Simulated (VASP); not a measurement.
Mo: single-point calculation (part 2 of 2)

Continued. System: Mo (48 atoms in the cell). Method: Kohn-Sham DFT of a periodic cell, r2SCAN, VASP PAW PBE potentials, recommended, no spin polarisation (VASP 6.6.1); cutoff 450 eV, 1×1×1 k-mesh, Gaussian smearing of 0.05 eV. The structure derives from a Materials Project entry. It belongs to a series of runs on one base structure; here: ranks NCORE KPAR = ranks=8 NCORE=1 KPAR=1; supercell [4, 4, 3], atoms moved at random by about 0.05 A. The settings are looser than a standard set-up, so the numbers are not reference values.

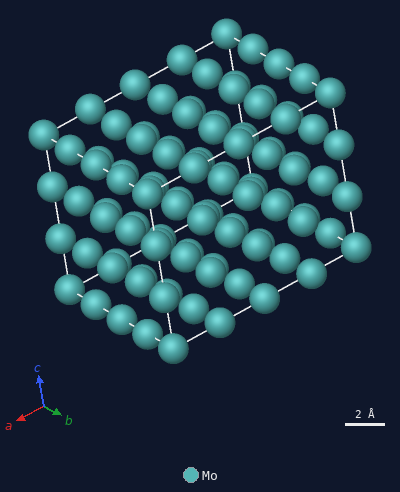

Figure 1. The input geometry (spheres-only view of the cell of the calculation, seen at an oblique angle).

Parts of OUTCAR, continued:
```
    212       7.6508      2.00000
    213       7.6689      2.00000
    214       7.6779      2.00000
    215       7.7345      2.00000
    216       7.7548      2.00000
    217       7.8441      2.00000
    218       7.8544      2.00000
    219       7.9025      2.00000
    220       7.9095      2.00000
    221       8.0409      2.00000
    222       8.0661      2.00000
    223       8.0806      2.00000
    224       8.0933      2.00000
    225       8.1095      2.00000
    226       8.1262      2.00000
    227       8.1317      2.00000
    228       8.1453      2.00000
    229       8.1557      2.00000
    230       8.1631      2.00000
    231       8.1719      2.00000
    232       8.1861      2.00000
    233       8.1963      2.00000
    234       8.2144      2.00000
    235       8.2931      2.00000
    236       8.3088      2.00000
    237       8.3201      2.00000
    238       8.3266      2.00000
    239       8.3351      2.00000
    240       8.3582      2.00000
    241       8.4724      2.00000
    242       8.4788      2.00000
    243       8.5009      2.00000
    244       8.5066      2.00000
    245       8.7306      2.00000
    246       8.7482      2.00000
    247       8.7558      2.00000
    248       8.8305      2.00000
    249       8.8351      2.00000
    250       8.8647      2.00000
    251       8.8868      2.00000
    252       8.9047      2.00000
    253       8.9093      2.00000
    254       9.0509      2.00000
    255       9.0745      2.00000
    256       9.0808      2.00000
    257       9.1303      2.00000
    258       9.2015      2.00000
    259       9.2158      2.00000
    260       9.2263      2.00000
    261       9.2381      2.00000
    262       9.2511      2.00000
    263       9.2615      2.00000
    264       9.2641      2.00000
    265       9.2769      2.00000
    266       9.2912      2.00000
    267       9.2951      2.00000
    268       9.3128      2.00000
    269       9.3275      2.00000
    270       9.3439      2.00000
    271       9.3513      2.00000
    272       9.3596      2.00000
    273       9.3825      2.00000
    274       9.4481      2.00000
    275       9.4646      2.00000
    276       9.4674      2.00000
    277       9.4728      2.00000
    278       9.4807      2.00000
    279       9.5104      2.00000
    280       9.5146      2.00000
    281       9.5620      2.00000
    282       9.6397      2.00000
    283       9.6744      2.00000
    284       9.6874      2.00000
    285       9.7072      2.00000
    286       9.7317      2.00000
    287       9.7444      2.00000
    288      10.0565      2.00000
    289      10.0838      2.00000
    290      10.3748      2.00000
    291      10.3939      2.00000
    292      10.4086      2.00000
    293      10.4234      2.00000
    294      10.4344      2.00000
    295      10.4500      2.00000
    296      10.4656      2.00000
    297      10.4689      2.00000
    298      10.4915      2.00000
    299      10.5008      2.00000
    300      10.5258      2.00000
    301      10.5457      2.00000
    302      10.5877      2.00000
    303      10.5909      2.00000
    304      10.5974      2.00000
    305      10.6011      2.00000
    306      10.6137      2.00000
    307      10.6309      2.00000
    308      10.6393      2.00000
    309      10.6540      2.00000
    310      10.6740      2.00000
    311      10.7114      2.00000
    312      10.7367      2.00000
    313      10.8128      2.00000
    314      10.8379      2.00000
    315      10.8901      2.00000
    316      10.9234      2.00000
    317      11.0346      2.00000
    318      11.0650      2.00000
    319      11.2064      2.00000
    320      11.2204      2.00000
    321      11.2237      2.00000
    322      11.2337      2.00000
    323      11.4162      2.00000
    324      11.4629      2.00000
    325      11.5813      2.00000
    326      11.6307      2.00000
    327      11.6465      2.00000
    328      11.6812      2.00000
    329      11.6999      2.00000
    330      11.7345      2.00000
    331      11.8316      2.00000
    332      11.8425      2.00000
    333      12.0384      2.00000
    334      12.0577      2.00000
    335      12.2912      1.53084
    336      12.2956      1.45200
    337      12.3353      0.60109
    338      12.3455      0.41607
    339      13.1834      0.00000
    340      13.2191      0.00000
    341      13.2456      0.00000
    342      13.2517      0.00000
    343      13.2643      0.00000
    344      13.2989      0.00000
    345      13.3146      0.00000
    346      13.3197      0.00000
    347      13.3630      0.00000
    348      13.3943      0.00000
 [bands above 348 left out]

------------------------ aborting loop because EDIFF is reached ----------------------------------------

  FORCE on cell =-STRESS in cart. coord.  units (eV):
  Direction    XX          YY          ZZ          XY          YZ          ZX
  --------------------------------------------------------------------------------------
  -------------------------------------------------------------------------------------
  Total       -6.8111577     -4.2354125    -14.0175179    -26.0997477      6.4078494      6.1533044
  in kB      -14.3061209     -8.8960388    -29.4423232    -54.8197773     13.4590143     12.9243692
  external PRESSURE =     -17.5481610 kB  Pullay stress =       0.0000000 kB

 VOLUME and BASIS-vectors are now :
 -----------------------------------------------------------------------------
  energy-cutoff  :      450.00
  volume of cell :      762.80
      direct lattice vectors                 reciprocal lattice vectors
    -6.335235888  6.335235888  6.335235888     0.000000000  0.078923659  0.078923659
     6.335235888 -6.335235888  6.335235888     0.078923659  0.000000000  0.078923659
     4.751426916  4.751426916 -4.751426916     0.105231546  0.105231546  0.000000000

 POSITION                                       TOTAL-FORCE (eV/Angst)
 -----------------------------------------------------------------------------------
      0.01037      0.02465      0.00992         0.048654     -0.417832     -0.058638
      7.87994     -4.72426      4.76482         0.644204     -0.812413     -0.352762
      9.48675     -3.15019      3.17856         0.546431     -0.505509     -0.298519
      1.59263     -1.58296      1.60021        -0.345596      0.258271     -0.409866
     -3.18971      6.33035      6.32078         0.131687      0.052265      0.238233
     -1.56585      7.92024      4.74265        -0.595203     -0.029269      0.099534
      1.56036      7.91133      4.75167         0.469851     -0.009236      0.057427
      4.74316     -1.54498      1.61401         0.200196     -0.654107     -0.698925
     -0.08134      6.27857      6.33000         0.901692      0.496225     -0.019890
      9.49019      0.00641      0.00652        -0.094155     -0.064587     -0.229835
      0.06353      3.13426      9.49152        -1.150766      0.648415      0.056944
      7.98033     -1.56441      1.60370        -0.908755     -0.389917     -0.396855
      9.48743     -0.04944      3.17264         0.263664      0.786840     -0.017430
      6.33851     -3.20444      6.31473        -0.415877      0.679464      0.369736
      7.91689     -1.61215      4.74848        -0.134797      0.527443     -0.037252
      0.00286      0.00107      3.15243         0.075215      0.051189      0.085910
      1.60162      1.61055      1.59343        -0.099458     -0.430856     -0.606652
      3.14307      3.18957     -0.01504         0.582416     -0.463575      0.140955
      6.36161      3.13547      0.02744        -0.388696      0.514020     -0.174883
      3.16702     -0.03746      3.15820         0.009004      0.508155      0.260168
      4.75306      1.59199      1.55434        -0.179268     -0.052180      0.178625
      7.88583      1.58979      1.56980         0.574886     -0.214321     -0.108992
      4.75850     -1.56103      4.70196         0.118164     -0.388625      0.468866
      6.34287      0.03674      3.15869         0.130047     -0.657657      0.016036
      7.89472      1.60638      4.75903         0.565939     -0.654761     -0.245507
      4.77831     -1.59417      7.87459        -0.407188      0.166524      0.241316
     -0.00330      6.32186      0.02326        -0.025789      0.054371     -0.449790
      3.17343      6.28631     -0.03585        -0.011738      0.566110      0.434061
      0.02651      3.18801      3.14842        -0.436108     -0.225672      0.154146
      1.58378      4.76479      1.59786         0.073407     -0.277091     -0.511724
      0.02628      0.00770      6.33239        -0.432410     -0.058085     -0.416515
      1.57605      1.61548      4.68390         0.304588     -0.398757      0.822357
      3.16346      3.16860      3.12486         0.160178      0.166873      0.525729
      6.34522      3.14808      3.19349        -0.164161      0.408860     -0.308213
      3.16385      0.02007      6.37180         0.188272     -0.377750     -0.526280
      4.76291      1.55754      4.70600        -0.351751      0.419221      0.557480
     -4.69883      4.74809      4.73077        -0.428329      0.168214      0.197656
     -3.16329      6.32949      3.19318         0.169500      0.060536     -0.265303
      4.75244      1.58423      7.89761         0.192702      0.153408      0.229914
      1.59789      7.88804      1.60378        -0.055596      0.680458     -0.383406
     -1.53809      4.70569      4.67744        -0.721135      0.506877      0.632321
      0.01851      6.41167      3.13759        -0.335964     -0.987757      0.261094
      3.13010      6.35291      3.14240         0.750308     -0.250325      0.397989
     -0.01517      3.15717      6.35120         0.493513      0.032979     -0.304319
      1.57165      4.75976      4.74613         0.296918     -0.088800      0.257196
      4.72609      4.74183      4.72291         0.353139     -0.103268      0.283111
      1.58401      1.55009      7.88626        -0.036533      0.463354      0.230190
      3.21133      3.16602      6.33362        -0.525304      0.142278     -0.375440
 -----------------------------------------------------------------------------------
    total drift:                                0.001193      0.000064     -0.002079

  FREE ENERGIE OF THE ION-ELECTRON SYSTEM (eV)
  ---------------------------------------------------
  free  energy   TOTEN  =     -1248.9009233414 eV

  energy  without entropy=    -1248.8107917476  energy(sigma->0) =    -1248.85585754
```

CONTCAR:
```
Mo
   1.00000000000000
    -6.3352358875999997    6.3352358875999997    6.3352358875999997
     6.3352358875999997   -6.3352358875999997    6.3352358875999997
     4.7514269156999998    4.7514269156999998   -4.7514269156999998
  Mo
    48
Direct
     0.0027279999999976    0.0016010000000009    0.0036849999999973
     0.0032009999999971    0.9979709999999997    0.3320769999999982
     0.0022390000000030    0.9995919999999998    0.6668060000000011
     0.0013620000000003    0.2519909999999967    0.0010180000000020
     0.9984729999999971    0.2471150000000009    0.3304940000000016
     0.9994020000000035    0.2507250000000028    0.6686830000000015
     0.9994099999999975    0.4981679999999997    0.9967200000000034
     0.0054480000000012    0.5017309999999995    0.3365489999999980
     0.9951140000000009    0.4931669999999997    0.6521439999999998
     0.0010199999999969    0.7495150000000024    0.9993419999999986
     0.9964730000000017    0.7541200000000003    0.3365089999999995
     0.0031010000000009    0.7564070000000029    0.6751569999999987
     0.2464939999999984    0.9991789999999980    0.9931740000000033
     0.2454759999999965    0.9986400000000017    0.3298029999999983
     0.2475299999999976    0.9995970000000014    0.6634570000000011
     0.2488859999999988    0.2490269999999981    0.0004139999999992
     0.2528700000000015    0.2521649999999980    0.3380209999999977
     0.2505450000000025    0.2468750000000028    0.6663929999999993
     0.2496280000000013    0.5042469999999994    0.9993920000000003
     0.2462999999999980    0.4992090000000005    0.3293279999999967
     0.2483199999999997    0.4978029999999976    0.6676989999999989
     0.2493669999999995    0.7462730000000022    0.9971340000000026
     0.2478940000000023    0.7466539999999995    0.3364750000000001
     0.2521950000000004    0.7498980000000017    0.6713359999999966
     0.5023809999999997    0.9986800000000002    0.9998149999999981
     0.4956740000000011    0.9986129999999989    0.3350719999999967
     0.5007799999999989    0.0015750000000025    0.6649120000000011
     0.4933089999999964    0.2476290000000034    0.9954630000000009
     0.5000939999999972    0.2505769999999998    0.3382689999999968
     0.5021640000000005    0.2511069999999975    0.6680700000000002
     0.5003829999999994    0.5018499999999975    0.0035760000000025
     0.4971699999999970    0.4940580000000026    0.3358490000000032
     0.4967029999999966    0.4962969999999984    0.6663330000000016
     0.5005000000000024    0.7528300000000030    0.9989950000000007
     0.5044699999999978    0.7525890000000004    0.3350489999999979
     0.4943409999999986    0.7473209999999995    0.6651110000000031
     0.7481059999999999    0.0025210000000015    0.0051839999999999
     0.7515640000000019    0.0023589999999984    0.3331840000000028
     0.7483410000000035    0.9983879999999985    0.6668170000000018
     0.7491290000000035    0.2526879999999991    0.9982189999999989
     0.7405509999999964    0.2477689999999981    0.3333310000000012
     0.7536630000000031    0.2490910000000000    0.6766580000000033
     0.7494039999999984    0.4950479999999970    0.9979110000000020
     0.7504350000000031    0.5000619999999998    0.3306370000000030
     0.7502399999999980    0.4986219999999975    0.6662639999999982
     0.7469919999999988    0.7457500000000010    0.9963240000000013
     0.7447510000000008    0.7474279999999993    0.3298059999999978
     0.7497460000000018    0.7533219999999972    0.6710980000000006

  0.00000000E+00  0.00000000E+00  0.00000000E+00
  0.00000000E+00  0.00000000E+00  0.00000000E+00
  0.00000000E+00  0.00000000E+00  0.00000000E+00
  0.00000000E+00  0.00000000E+00  0.00000000E+00
  0.00000000E+00  0.00000000E+00  0.00000000E+00
  0.00000000E+00  0.00000000E+00  0.00000000E+00
  0.00000000E+00  0.00000000E+00  0.00000000E+00
  0.00000000E+00  0.00000000E+00  0.00000000E+00
  0.00000000E+00  0.00000000E+00  0.00000000E+00
  0.00000000E+00  0.00000000E+00  0.00000000E+00
  0.00000000E+00  0.00000000E+00  0.00000000E+00
  0.00000000E+00  0.00000000E+00  0.00000000E+00
  0.00000000E+00  0.00000000E+00  0.00000000E+00
  0.00000000E+00  0.00000000E+00  0.00000000E+00
  0.00000000E+00  0.00000000E+00  0.00000000E+00
  0.00000000E+00  0.00000000E+00  0.00000000E+00
  0.00000000E+00  0.00000000E+00  0.00000000E+00
  0.00000000E+00  0.00000000E+00  0.00000000E+00
  0.00000000E+00  0.00000000E+00  0.00000000E+00
  0.00000000E+00  0.00000000E+00  0.00000000E+00
  0.00000000E+00  0.00000000E+00  0.00000000E+00
  0.00000000E+00  0.00000000E+00  0.00000000E+00
  0.00000000E+00  0.00000000E+00  0.00000000E+00
  0.00000000E+00  0.00000000E+00  0.00000000E+00
  0.00000000E+00  0.00000000E+00  0.00000000E+00
  0.00000000E+00  0.00000000E+00  0.00000000E+00
  0.00000000E+00  0.00000000E+00  0.00000000E+00
  0.00000000E+00  0.00000000E+00  0.00000000E+00
  0.00000000E+00  0.00000000E+00  0.00000000E+00
  0.00000000E+00  0.00000000E+00  0.00000000E+00
  0.00000000E+00  0.00000000E+00  0.00000000E+00
  0.00000000E+00  0.00000000E+00  0.00000000E+00
  0.00000000E+00  0.00000000E+00  0.00000000E+00
  0.00000000E+00  0.00000000E+00  0.00000000E+00
  0.00000000E+00  0.00000000E+00  0.00000000E+00
  0.00000000E+00  0.00000000E+00  0.00000000E+00
  0.00000000E+00  0.00000000E+00  0.00000000E+00
  0.00000000E+00  0.00000000E+00  0.00000000E+00
  0.00000000E+00  0.00000000E+00  0.00000000E+00
  0.00000000E+00  0.00000000E+00  0.00000000E+00
  0.00000000E+00  0.00000000E+00  0.00000000E+00
  0.00000000E+00  0.00000000E+00  0.00000000E+00
  0.00000000E+00  0.00000000E+00  0.00000000E+00
  0.00000000E+00  0.00000000E+00  0.00000000E+00
  0.00000000E+00  0.00000000E+00  0.00000000E+00
  0.00000000E+00  0.00000000E+00  0.00000000E+00
  0.00000000E+00  0.00000000E+00  0.00000000E+00
  0.00000000E+00  0.00000000E+00  0.00000000E+00
```

Results in brief:

- outcome: converged
- space group (tolerance 0.01 Å): P1 (1)
- electrons treated: 672
- free energy: −1248.9009 eV
- Fermi energy: 12.317 eV
- gap on the k-point mesh: 0.04 eV
- pressure: −1.75 GPa
- largest force (length of the vector): 1.322 eV/Å

Settings noted for this run: ranks NCORE KPAR = ranks=8 NCORE=1 KPAR=1; supercell [4, 4, 3], atoms moved at random by about 0.05 A. The settings depart from the standard set-up of this series, which can bear on the numbers. Points of doubt noted for this run: coarse k mesh.

Hardware: 8 MPI ranks of Intel Xeon 6975P-C (Granite Rapids).
